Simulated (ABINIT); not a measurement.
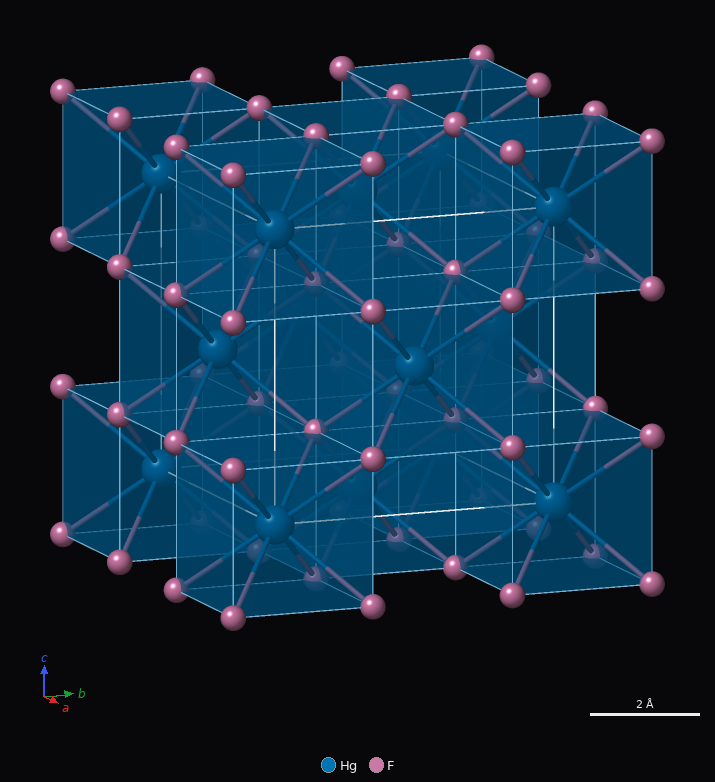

The input geometry (polyhedral view of the cell 4 times as large as that of the calculation, set on its symmetry axes, seen slightly off an axis; polyhedra are completed across the faces of the cell).

HgF2: effective mass calculation (part 1 of 3)

The run: effective mass calculation of HgF2 (Fm-3m, 3 atoms in the cell). Method and program: Kohn-Sham DFT of a periodic cell, PBE, spin-orbit coupling, JTH PAW PBE v2.0, no spin polarisation (ABINIT 10.8.3).

The structure derives from an entry of the Crystallography Open Database. The run did not end well.

### The input
```
# Datasets
ndtset 3

# Pseudopotentials
pp_dirpath "./"
pseudos "Hg.GGA_PBE-JTH.xml, F.GGA_PBE-JTH.xml"

# Structure
acell 3*1.0 Angstrom
rprim
     0.0000000000     2.7700000000     2.7700000000
     2.7700000000     0.0000000000     2.7700000000
     2.7700000000     2.7700000000     0.0000000000
ntypat 2
znucl 80 9
natom 3
typat 1 2 2
xred
            0.0            0.0            0.0
            3/4            3/4            3/4
            1/4            1/4            1/4

# Plane-wave basis
ecut 19.0
pawecutdg 38.0
pawxcdev 0

# Exchange and correlation
ixc 11

# Bands and occupations
occopt 1

# Spin
nspinor 2
nspden 1
pawspnorb 1

# SCF cycle
nstep 80
diemac 6.0

# Output
iomode 3
prteig 0
prtebands 0

# Dataset 1: ground state
kptopt1 4
ngkpt1 6 6 6
nshiftk1 1
shiftk1 0.0 0.0 0.0
nband1 26
tolvrs1 1.0e-11
prtden1 1
prtwf1 0

# Datasets 2 and 3: the band edges
kptopt2 0
nkpt2 1
kpt2
  0.0 0.0 0.0
istwfk2 1*1
nband2 32
getden2 1
kptopt3 0
nkpt3 1
kpt3
  0.0 0.0 0.0
istwfk3 1*1
nband3 32
getden3 1

# Dataset 2: bands at fixed density
iscf2 -2
nbdbuf2 2
tolwfr2 1.0e-20
nstep2 200

# Dataset 3: effective masses
iscf3 -3
getwfk3 2
rfelfd3 2
rfdir3 1 1 1
nqpt3 1
qpt3 0.0 0.0 0.0
tolwfr3 1.0e-20
nbdbuf3 2
nstep3 200
efmas3 1
efmas_bands3 25 28
efmas_calc_dirs3 1
efmas_n_dirs3 5
efmas_dirs3
  1 0 0
  0 1 0
  0 0 1
  1 1 0
  1 1 1
efmas_ntheta3 60
prtwf3 0
prtden3 0
prtpot3 0
```

Run on 1 thread of Arm Neoverse V1, 24 GiB of memory available, shared host.

Launched with:
```bash
abinit run.abi > log 2>&1
```

### Output
```
.Version 10.8.3 of ABINIT
 DATASET    1 : space group F4 3 2 (#209); Bravais cF (face-center cubic)
================================================================================
 Values of the parameters that define the memory need for DATASET  1.
     intxc =       0    ionmov =       0      iscf =      17    lmnmax =      18
     lnmax =       6     mgfft =      30  mpssoang =       3    mqgrid =    3001
     natom =       3  nloc_mem =       2    nspden =       1   nspinor =       2
    nsppol =       1      nsym =      24    n1xccc =       1    ntypat =       2
    occopt =       1   xclevel =       2
       mpw =        1158          nfft =       27000          nkpt =          17
 PAW method is used; the additional fine FFT grid is defined by:
   mgfftf=        45    nfftf =     91125
================================================================================
================================================================================

 DATASET    2 : space group F4 3 2 (#209); Bravais cF (face-center cubic)
================================================================================
 Values of the parameters that define the memory need for DATASET  2.
     intxc =       0    ionmov =       0      iscf =      -2    lmnmax =      18
     lnmax =       6     mgfft =      30  mpssoang =       3    mqgrid =    3001
     natom =       3  nloc_mem =       2    nspden =       1   nspinor =       2
    nsppol =       1      nsym =      24    n1xccc =       1    ntypat =       2
    occopt =       1   xclevel =       2
       mpw =        1139          nfft =       27000          nkpt =           1
 PAW method is used; the additional fine FFT grid is defined by:
   mgfftf=        45    nfftf =     91125
================================================================================
================================================================================

 DATASET    3 : space group F4 3 2 (#209); Bravais cF (face-center cubic)
================================================================================
 Values of the parameters that define the memory need for DATASET  3 (RF).
     intxc =       0      iscf =      -3    lmnmax =      18     lnmax =       6
     mgfft =      30  mpssoang =       3    mqgrid =    3001     natom =       3
  nloc_mem =       2    nspden =       1   nspinor =       2    nsppol =       1
      nsym =      24    n1xccc =       1    ntypat =       2    occopt =       1
   xclevel =       2
      nfft =       27000          nkpt =           1
================================================================================
================================================================================

--------------------------------------------------------------------------------
------------- Echo of variables that govern the present computation ------------
--------------------------------------------------------------------------------
 -outvars: echo values of preprocessed input variables --------
            acell      1.8897261259E+00  1.8897261259E+00  1.8897261259E+00 Bohr
              amu      2.00590000E+02  1.89984032E+01
           diemac      6.00000000E+00
             ecut      1.90000000E+01 Hartree
           getden1          0
           getden2          1
           getden3          1
           getwfk1          0
           getwfk2          0
           getwfk3          2
             iscf1         17
             iscf2         -2
             iscf3         -3
              ixc          11
           jdtset        1    2    3
           kptopt1          4
           kptopt2          0
           kptopt3          0
         kptrlatt        6    0    0      0    6    0      0    0    6
          kptrlen1     4.44165564E+01
          kptrlen2     3.00000000E+01
          kptrlen3     3.00000000E+01
            natom           3
            nband1         26
            nband2         32
            nband3         32
           nbdbuf1          0
           nbdbuf2          2
           nbdbuf3          2
           ndtset           3
            ngfft          30      30      30
          ngfftdg          45      45      45
             nkpt1         17
             nkpt2          1
             nkpt3          1
             nqpt1          0
             nqpt2          0
             nqpt3          1
          nspinor           2
            nstep1         80
            nstep2        200
            nstep3        200
             nsym          24
           ntypat           2
        optdriver1          0
        optdriver2          0
        optdriver3          1
        pawcpxocc           2
        pawecutdg      3.80000000E+01 Hartree
        pawspnorb           1
         pawxcdev           0
           prtden1          1
           prtden2          1
           prtden3          0
        prtebands           0
           prteig           0
            prtwf1          0
            prtwf2          1
            prtwf3          0
           rfelfd1          0
           rfelfd2          0
           rfelfd3          2
            rprim      0.0000000000E+00  2.7700000000E+00  2.7700000000E+00
                       2.7700000000E+00  0.0000000000E+00  2.7700000000E+00
                       2.7700000000E+00  2.7700000000E+00  0.0000000000E+00
           shiftk1     0.00000000E+00  0.00000000E+00  0.00000000E+00
           shiftk2     5.00000000E-01  5.00000000E-01  5.00000000E-01
           shiftk3     5.00000000E-01  5.00000000E-01  5.00000000E-01
          spgroup         209
           tolvrs1     1.00000000E-11
           tolvrs2     0.00000000E+00
           tolvrs3     0.00000000E+00
           tolwfr1     0.00000000E+00
           tolwfr2     1.00000000E-20
           tolwfr3     1.00000000E-20
            typat      1  2  2
           useylm           1
           xangst      0.0000000000E+00  0.0000000000E+00  0.0000000000E+00
                       4.1550000000E+00  4.1550000000E+00  4.1550000000E+00
                       1.3850000000E+00  1.3850000000E+00  1.3850000000E+00
            xcart      0.0000000000E+00  0.0000000000E+00  0.0000000000E+00
                       7.8518120531E+00  7.8518120531E+00  7.8518120531E+00
                       2.6172706844E+00  2.6172706844E+00  2.6172706844E+00
             xred      0.0000000000E+00  0.0000000000E+00  0.0000000000E+00
                       7.5000000000E-01  7.5000000000E-01  7.5000000000E-01
                       2.5000000000E-01  2.5000000000E-01  2.5000000000E-01
            znucl       80.00000    9.00000

================================================================================

 chkinp: Checking input parameters for consistency, jdtset=   1.

 chkinp: Checking input parameters for consistency, jdtset=   2.

 chkinp: Checking input parameters for consistency, jdtset=   3.

================================================================================
== DATASET  1 ==================================================================

--- !DatasetInfo
iteration_state: {dtset: 1, }
dimensions: {natom: 3, nkpt: 17, mband: 26, nsppol: 1, nspinor: 2, nspden: 1, mpw: 1158, }
cutoff_energies: {ecut:  19.0, pawecutdg:  38.0, }
electrons: {nelect:   2.60000000E+01, charge:   0.00000000E+00, occopt:   1.00000000E+00, tsmear:   1.00000000E-02, }
meta: {optdriver: 0, ionmov: 0, optcell: 0, iscf: 17, paral_kgb: 0, }
...

 Exchange-correlation functional for the present dataset will be:
  GGA: Perdew-Burke-Ernzerhof functional - ixc=11
  J.P.Perdew, K.Burke, M.Ernzerhof, PRL 77, 3865 (1996)

 Real(R)+Recip(G) space primitive vectors, cartesian coordinates (Bohr,Bohr^-1):
 R(1)=  0.0000000  5.2345414  5.2345414  G(1)= -0.0955194  0.0955194  0.0955194
 R(2)=  5.2345414  0.0000000  5.2345414  G(2)=  0.0955194 -0.0955194  0.0955194
 R(3)=  5.2345414  5.2345414  0.0000000  G(3)=  0.0955194  0.0955194 -0.0955194
 Unit cell volume ucvol=  2.8685730E+02 bohr^3
 Angles (23,13,12)=  6.00000000E+01  6.00000000E+01  6.00000000E+01 degrees

 Coarse grid specifications (used for wave-functions):

 getcut: wavevector=  0.0000  0.0000  0.0000  ngfft=  30  30  30
         ecut(hartree)=     19.000   => boxcut(ratio)=   2.06761

 Fine grid specifications (used for densities):

 getcut: wavevector=  0.0000  0.0000  0.0000  ngfft=  45  45  45
         ecut(hartree)=     38.000   => boxcut(ratio)=   2.14191

--- Pseudopotential description ------------------------------------------------
- pspini: atom type   1  psp file is ./Hg.GGA_PBE-JTH.xml
 Pseudopotential format is: paw10
 basis_size (lnmax)=  6 (lmn_size= 18), orbitals=   0   0   1   1   2   2
 Spheres core radius: rc_sph= 2.40020299
 Shapefunction is SIN type: shapef(r)=[sin(pi*r/rshp)/(pi*r/rshp)]**2
 Radius for shape functions =  2.25617906
 Compensation charge density is not taken into account in XC energy/potential

- pspini: atom type   2  psp file is ./F.GGA_PBE-JTH.xml
 Pseudopotential format is: paw10
 basis_size (lnmax)=  4 (lmn_size=  8), orbitals=   0   0   1   1
 Spheres core radius: rc_sph= 1.40288605
 Shapefunction is SIN type: shapef(r)=[sin(pi*r/rshp)/(pi*r/rshp)]**2
 Radius for shape functions =  1.20455331
 Compensation charge density is not taken into account in XC energy/potential

   1.40927552E+03                                ecore*ucvol(ha*bohr**3)
--------------------------------------------------------------------------------

================================================================================

--- !BeginCycle
iteration_state: {dtset: 1, }
solver: {iscf: 17, nstep: 80, nline: 4, wfoptalg: 10, }
tolerances: {tolvrs: 1.00E-11, }
...

     iter   Etot(hartree)      deltaE(h)  residm     nres2
 ETOT  1  -90.786208662004    -9.079E+01 1.895E-01 2.067E+01
 ETOT  2  -91.042290273990    -2.561E-01 2.580E-02 2.518E+01
 ETOT  3  -90.994084966325     4.821E-02 7.940E-03 6.628E+00
 ETOT  4  -91.001060340546    -6.975E-03 1.707E-03 3.541E+00
 ETOT  5  -90.999469553196     1.591E-03 8.572E-04 3.869E+00
 ETOT  6  -90.991686443898     7.783E-03 3.151E-04 1.747E+00
 ETOT  7  -90.993295987567    -1.610E-03 1.406E-04 9.028E-01
 ETOT  8  -90.993662660764    -3.667E-04 5.130E-05 9.633E-01
 ETOT  9  -90.993660882445     1.778E-06 2.056E-05 9.507E-01
 ETOT 10  -90.993827097117    -1.662E-04 1.326E-05 1.047E+00
[... 60 further cycles ...]
 ETOT 71  -90.992420675009     4.538E-11 4.138E-12 1.877E-08
 ETOT 72  -90.992420675019    -9.962E-12 1.797E-13 1.067E-08
 ETOT 73  -90.992420675011     8.328E-12 7.031E-13 6.129E-09
 ETOT 74  -90.992420675012    -1.577E-12 1.381E-12 1.723E-09
 ETOT 75  -90.992420675017    -4.789E-12 1.171E-12 3.168E-09
 ETOT 76  -90.992420675017     4.405E-13 2.018E-14 3.019E-09
 ETOT 77  -90.992420675018    -1.464E-12 5.093E-13 5.697E-09
 ETOT 78  -90.992420675019    -6.395E-13 1.088E-12 2.453E-09
 ETOT 79  -90.992420675018     9.521E-13 3.620E-14 1.084E-09
 ETOT 80  -90.992420675017     2.984E-13 3.486E-13 1.017E-10
```

Run time: the ABINIT run behind this (3 atoms in its input) lasted 4.3 min of wall time on one thread of Arm Neoverse V1. The machine was shared with other jobs, which can slow a run.
